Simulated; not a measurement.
**Phonon calculation, with input and output: TiCd**

- system: TiCd (4 atoms in the cell)
- method: DFT PBEsol, scalar-relativistic, plane waves, PAW, no spin polarisation

The structure derives from an entry of the Crystallography Open Database. It belongs to a series of runs on one base structure; here: phonons at volume × 1.02. Figures and captions count atoms from 1; the log counts them from 0 in places.

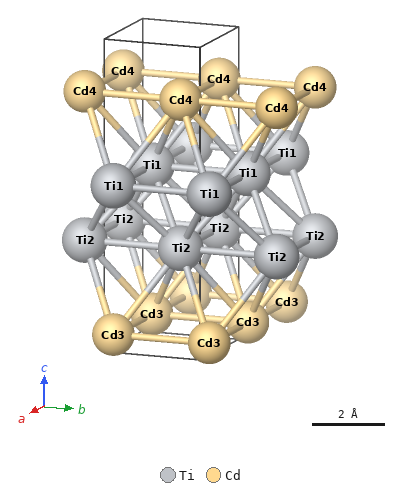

The input geometry (ball-and-stick view of the cell of the calculation, repeated 2 × 2 × 1, seen slightly off an axis; atoms are numbered from 1 in the order of the input). An atom can appear more than once, as a periodic image.

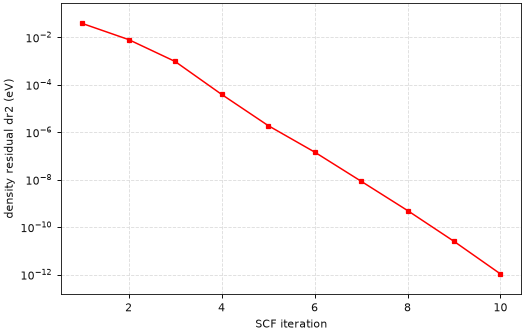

Convergence of the self-consistent field: density residual dr2 against the SCF iteration. The residual falls at every step.

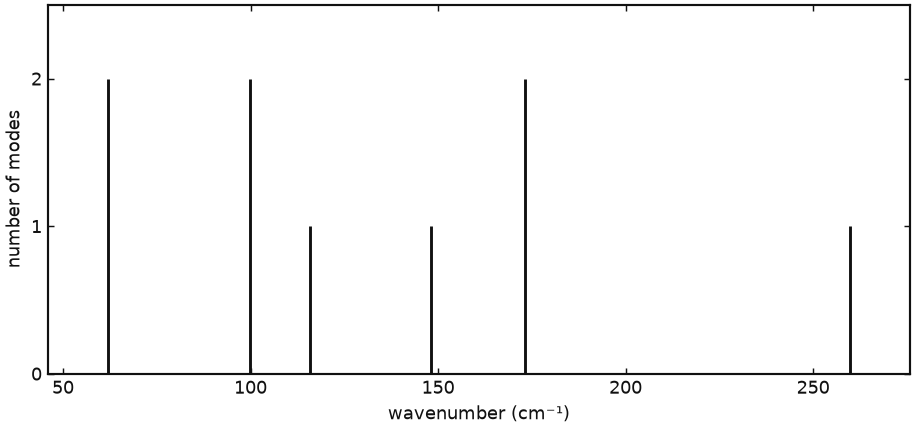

Optical phonons at the zone centre (no LO–TO term); neighbouring modes closer than 3 cm⁻¹ are counted in one stick. 9 modes from 62 to 260 cm⁻¹, none imaginary.

The input that produced these results follows, with the program's output.

### The input
```yaml
crystal:
  lattice:
    - [2.8849952648, 0.0, 0.0]
    - [0.0, 2.8849952648, 0.0]
    - [0.0, 0.0, 8.9302451327]
  atoms:
    - { symbol: Ti, position: [0.0, 0.5, 0.6099470782] }
    - { symbol: Ti, position: [0.5, 0.0, 0.3900529218] }
    - { symbol: Cd, position: [0.0, 0.5, 0.1339652513] }
    - { symbol: Cd, position: [0.5, 0.0, 0.8660347487] }
basis:
  ecutwfc: 420
kpoints:
  mp_grid: { grid: [14, 14, 6] }
hamiltonian:
  xc: pbesol
scf:
  occupations: { method: fermi_dirac, width: 0.15 }
output:
  eigenvalues: true
phonons:
  method: dfpt
  eigenvectors: true
```

Launched with:
```bash
dft run input.yaml --threads 1 --pin off --max-ram 3072MiB --backend cpu --events-out ev --progress --plain --runs-dir out
```

### The program's output
```
band count auto-derived: 40 (N_el = 64.0; filled up to band 32; 39 by the electrons, moments and atoms)
zone centre: on kpoints.mp_grid the ground state, and the responses unless they are solved on pairs of k-points, stand on 256 of the mesh's 1176 k-points, reduced under 4 symmetry operations, with k and −k counted as one. Each operation leaves every solved displacement unchanged or reverses it
Engine: dft, aarch64-unknown-linux-gnu
Pseudopotentials: kind: paw
Pseudopotential: Ti, paw, valence charge 12, recommended cutoff 420 eV (normal), Ti.paw
Pseudopotential: Cd, paw, valence charge 20, recommended cutoff 420 eV (normal), Cd.paw
Functional definition: PBEsol
  exchange = pbesol_x
  correlation = pbesol_c
Crystal: 4 atoms, lattice volume = 74.328 Å³
Basis set: ecut = 420 eV, 1449 PW (Γ), exchange–correlation on 40×40×120 points (8 copies of the dense FFT grid, shifted against one another)
Bands: 40, of which v1, the nominal top of the filled ones, is band 32 counted from 1 (31 counted from 0)
Symmetry: 16 space group operations
k-points: 256 of 1176 (irreducible under 4 space group operations, time reversal used)
Non-local potential: Ti, projectors of the file, l = 0: 3, l = 1: 2, l = 2: 3, l = 3: 1
Non-local potential: Cd, projectors of the file, l = 0: 3, l = 1: 2, l = 2: 2, l = 3: 1
PAW form: soft (Blöchl's): semilocal exchange-correlation on the pseudo side does not see the compensation charge
PAW frozen core: Ti, regenerated for the run's functional, and the local potential with it (the file was generated under x = pbe(κ = 0.804, μ = 0.2195149727645171), c = pbe(β = 0.06672455060314922))
PAW frozen core: Cd, regenerated for the run's functional, and the local potential with it (the file was generated under x = pbe(κ = 0.804, μ = 0.2195149727645171), c = pbe(β = 0.06672455060314922))
PAW one-centre angular grid: Ti, 590 points (default); XC on 64 Gauss nodes
PAW one-centre angular grid: Cd, 590 points (default); XC on 64 Gauss nodes
Initial density: superposition of atomic densities (neutral atoms: chi_scale 0, normalization atom), corrected by the library's trained network
Initial wavefunctions: pseudopotential atomic-orbital guess
Functional: x = pbesol(κ = 0.804, μ = 0.12345679012345678), c = pbesol(β = 0.046)
SCF iter   1: F=—  HF=-21316.375649 eV  |F-HF|=—  |Δ(HF+E_count)|=         —  Δρ=7.70e-3  dr2=3.84e-2  ethr=1.77e-3  ⟨swp⟩=4.4  Hψ=31257  notcnv=0
preconditioner: auto → Kerker (q_TF=auto, 2.661 Å⁻¹)  [metal: Δε(μ)=0.007 eV  Ē_g=8.267 eV  σ=0.150 eV  W_gap=0.01  n_scr=26 (ndim 8)  ℏωp=24.4 eV  f_vac=0.000  D(μ)=2.71/eV (n_scr^D=18)]
SCF iter   2: F=—  HF=-21316.366666 eV  |F-HF|=—  |Δ(HF+E_count)|=   8.98e-3  Δρ=3.17e-3  dr2=8.01e-3  ethr=6.00e-5  ⟨swp⟩=2.0  Hψ=14899  notcnv=0
SCF iter   3: F=—  HF=-21316.364875 eV  |F-HF|=—  |Δ(HF+E_count)|=   1.79e-3  Δρ=1.01e-3  dr2=9.57e-4  ethr=1.25e-5  ⟨swp⟩=2.0  Hψ=14174  notcnv=0
SCF iter   4: F=—  HF=-21316.364671 eV  |F-HF|=—  |Δ(HF+E_count)|=   2.04e-4  Δρ=1.97e-4  dr2=3.93e-5  ethr=1.50e-6  ⟨swp⟩=2.1  Hψ=14331  notcnv=0
SCF iter   5: F=—  HF=-21316.364654 eV  |F-HF|=—  |Δ(HF+E_count)|=   1.66e-5  Δρ=5.36e-5  dr2=1.91e-6  ethr=6.14e-8  ⟨swp⟩=2.7  Hψ=16009  notcnv=0
SCF iter   6: F=—  HF=-21316.364656 eV  |F-HF|=—  |Δ(HF+E_count)|=   1.60e-6  Δρ=1.30e-5  dr2=1.46e-7  ethr=2.99e-9  ⟨swp⟩=2.8  Hψ=17663  notcnv=0
SCF iter   7: F=—  HF=-21316.364656 eV  |F-HF|=—  |Δ(HF+E_count)|=   3.03e-8  Δρ=2.58e-6  dr2=8.62e-9  ethr=2.29e-10  ⟨swp⟩=2.4  Hψ=15079  notcnv=0
SCF iter   8: F=—  HF=-21316.364656 eV  |F-HF|=—  |Δ(HF+E_count)|=   1.75e-9  Δρ=6.35e-7  dr2=5.00e-10  ethr=1.35e-11  ⟨swp⟩=2.0  Hψ=14131  notcnv=0
SCF iter   9: F=—  HF=-21316.364656 eV  |F-HF|=—  |Δ(HF+E_count)|=  5.09e-11  Δρ=2.29e-7  dr2=2.51e-11  ethr=1.00e-12  ⟨swp⟩=2.0  Hψ=15298  notcnv=0
SCF iter  10: F=-21316.364656 eV  HF=-21316.364656 eV  |F-HF|=0.00e0  |Δ(HF+E_count)|=  3.64e-12  Δρ=4.38e-8  dr2=1.06e-12  ethr=1.00e-12  ⟨swp⟩=4.4  Hψ=34938  notcnv=0
SCF 1 converged in 10 iterations: F = -21316.364656 eV  dr2 = 1.06e-12
  greatest PAW one-centre occupation: 1.000 electrons in one spin orbital (limit 2), on the Cd atom at site 3 (counted from 0), in its partial waves of l = 0
DFPT response loops at Γ: preconditioner auto → Kerker (q_TF=auto, 2.661 Å⁻¹) (partly filled bands, converged f_vac=0.000); β = 1.00, the filter's whole step (`scf.mixing.beta` (0.50) is not read by the response loops under this deck's `scf.mixing.preconditioner`; to damp them name `kerker` or `kerker_dos`, under which they read `scf.mixing.beta`, and type it under 1.00, their step now; both keys bind the ground state too); Broyden in place of MSR1
SCF converged after 10 iterations
Free energy (F): -21316.364656 eV
Harris-Foulkes:  -21316.364656 eV  (|F-HF|=0.00e0)
Internal energy: -21316.156001 eV  (E = F + TS)
E sigma→0 (E₀):  -21316.260329 eV
Entropy (-TS):   -0.208655 eV (-52.164 meV/atom)
Fermi energy:    14.687112 eV
--- Per-component energies (eV) ---
  E_band       = -1063.572038
  E_kinetic    = 1553.976838
  E_local      = -7880.993134  (includes V_loc(G=0)·N_el)
  E_nonlocal   = 88.318641
  E_hartree    = 3637.925488
  E_xc         = -546.226693
  E_vxc        = -687.670714  (∫ρ·V_xc dr)
  E_paw        = -10068.264447  (= ΣΔE_a)
  E_vpaw       = -1413.054891  (= ΣTr[D̂ρ^β])
  E_aug_tail   = 0.000226  (compensation charges beyond the density's cutoff)
  E_ewald      = -8101.855609
  E_core_change = 0.962688  (= ΣΔE_core)
  E_smearing   = -0.208655  (= −TS)
  E_closure    = -0.000000  (closes the sum)
  Σ components = -21316.364656   (vs F -21316.364656, Δ=0.00e0)
--- Band table (eV; the first three rows and the last of 256) ---
  k-point 0: bands = ["-88.1161", "-88.1144", "-49.1762", "-49.1751", "-49.1751", "-49.1697", "-49.1697", "-49.1569", "-41.9427", "-41.8328", "-18.4361", "-18.1258", "-18.1258", "-18.0611", "-17.9701", "-17.9701", "4.7673", "5.0077", "5.0508", "5.4618", "6.0207", "6.0207", "6.2181", "6.4348", "6.4348", "6.4647", "6.5652", "8.7294", "9.7942", "12.7662", "13.2520", "14.3910", "14.7141", "15.9535", "15.9535", "16.6818", "17.2526", "17.5218", "17.5218", "17.9061"]
  k-point 1: bands = ["-88.1161", "-88.1144", "-49.1762", "-49.1751", "-49.1751", "-49.1697", "-49.1697", "-49.1569", "-41.9427", "-41.8328", "-18.4360", "-18.1258", "-18.1258", "-18.0611", "-17.9701", "-17.9701", "4.7673", "5.0076", "5.0513", "5.4617", "6.0207", "6.0207", "6.2444", "6.4347", "6.4347", "6.4647", "6.5652", "8.4854", "10.1539", "12.6688", "13.2522", "14.2287", "14.7138", "15.9562", "15.9562", "16.6566", "17.2526", "17.5158", "17.5158", "17.9061"]
  k-point 2: bands = ["-88.1161", "-88.1144", "-49.1762", "-49.1751", "-49.1751", "-49.1697", "-49.1697", "-49.1569", "-41.9427", "-41.8328", "-18.4360", "-18.1258", "-18.1258", "-18.0611", "-17.9701", "-17.9701", "4.7674", "5.0075", "5.0524", "5.4614", "6.0208", "6.0208", "6.3028", "6.4346", "6.4346", "6.4647", "6.5652", "8.1571", "10.8237", "12.3323", "13.2527", "13.9556", "14.7132", "15.9618", "15.9618", "16.6234", "17.2526", "17.5036", "17.5036", "17.9061"]
  k-point 255: bands = ["-88.1084", "-88.1084", "-49.2259", "-49.2259", "-49.2179", "-49.2179", "-49.1577", "-49.1577", "-41.7974", "-41.7974", "-18.5130", "-18.5130", "-18.2585", "-18.2585", "-18.1617", "-18.1617", "4.9788", "4.9788", "5.1944", "5.1944", "5.9606", "5.9606", "6.3205", "6.3205", "6.9743", "6.9743", "12.5396", "12.5396", "13.5177", "13.5177", "14.4428", "14.4428", "16.7801", "16.7801", "17.3471", "17.3471", "17.7930", "17.7930", "18.4331", "18.4331"]
--- Phonons (Γ-DFPT): 4 representative perturbations + reference, on 256 of 1176 k-points (Σ response iterations 14) ---
  k mesh reduced under 4 symmetry operations, with k and −k counted as one. Each operation leaves every solved displacement unchanged or reverses it
  ASR residual: 3.391e-3 → 0.000e0 eV/Å²; symmetrization residual: 2.256e-5 eV/Å²
  ASR residual per site (eV/Å²): 3.39e-3 3.39e-3 6.26e-5 6.26e-5
  Γ frequencies (cm⁻¹): 0.00 0.00 0.00 61.92 61.92 99.76 99.76 115.88 148.07 173.18 173.18 259.88
  non-analytic LO–TO correction: not included (Born effective charges unavailable; polar crystals: no LO–TO splitting at Γ)
```

### Key numbers

```json
{"quantity": "outcome", "value": "converged"}
{"quantity": "space group (tolerance 0.01 Å)", "value": "P4/nmm (129)"}
{"quantity": "electrons treated", "value": "64"}
{"quantity": "free energy", "value": "−21316.3647 eV"}
{"quantity": "Fermi energy", "value": "14.687 eV"}
{"quantity": "gap on the k-point mesh", "value": "none (metallic)"}
{"quantity": "hardware", "value": "1 thread of Arm Neoverse V2, 24 GiB of memory available, shared host"}
{"quantity": "wall time", "value": "5.1 min"}
{"quantity": "peak memory", "value": "2.2 GiB"}
```

### Remarks

Results are sensitive to the k-point mesh.
